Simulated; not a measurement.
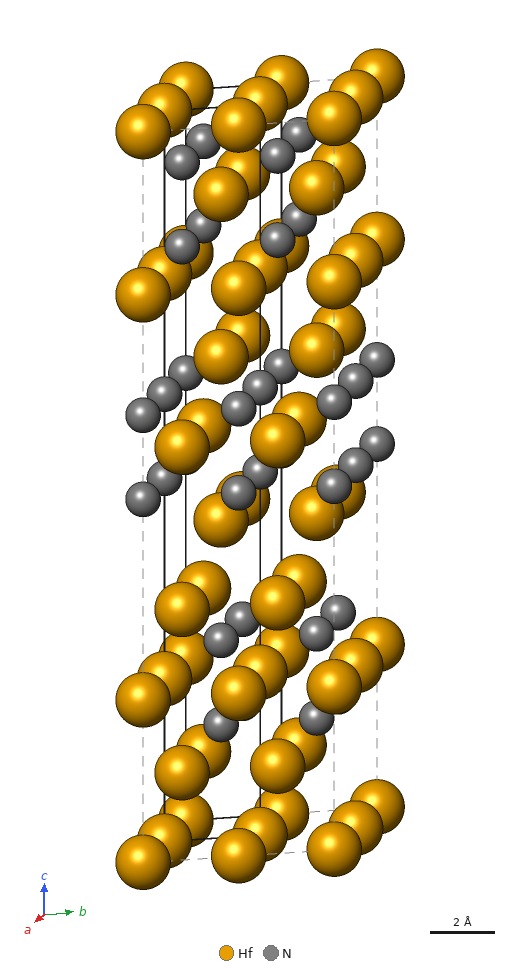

Structure drawing (spheres-only), viewed slightly off an axis. A 2×2×1 array of cells is drawn; the conventional unit cell has the solid edges.

Hf3N2, space group R3m (No. 160), a = 3.16 Å, b = 3.16 Å, c = 23.60 Å, α = 90.00°, β = 90.00°, γ = 120.00°.

Theory: DFT PBEsol, scalar-relativistic, plane waves, PAW. Numerical settings: plane waves up to 420 eV, k-points about 0.13 Å⁻¹ apart, Gaussian smearing of 0.15 eV, no spin polarisation.

### Classify it as metallic or gapped, with the value.

No gap: in this calculation bands cross the Fermi level.

### What pressure does the calculation give for this cell?

The computed pressure is 0.0 GPa, close to zero.

The structure was taken from a structure listed in the Materials Project. Earlier steps of the study, as a rule a relaxation of our own, may have changed the cell and positions, so they can lie some per cent off the listed ones. It was the input of a calculation with the program.

Time and hardware: the PBEsol single point behind this (15 atoms in its input) took 2.5 min of wall time on 2 threads of Intel Xeon Platinum 8259CL (Skylake/Cascade Lake), with a peak memory of 1.7 GiB. The host was shared, and the program was a development build.
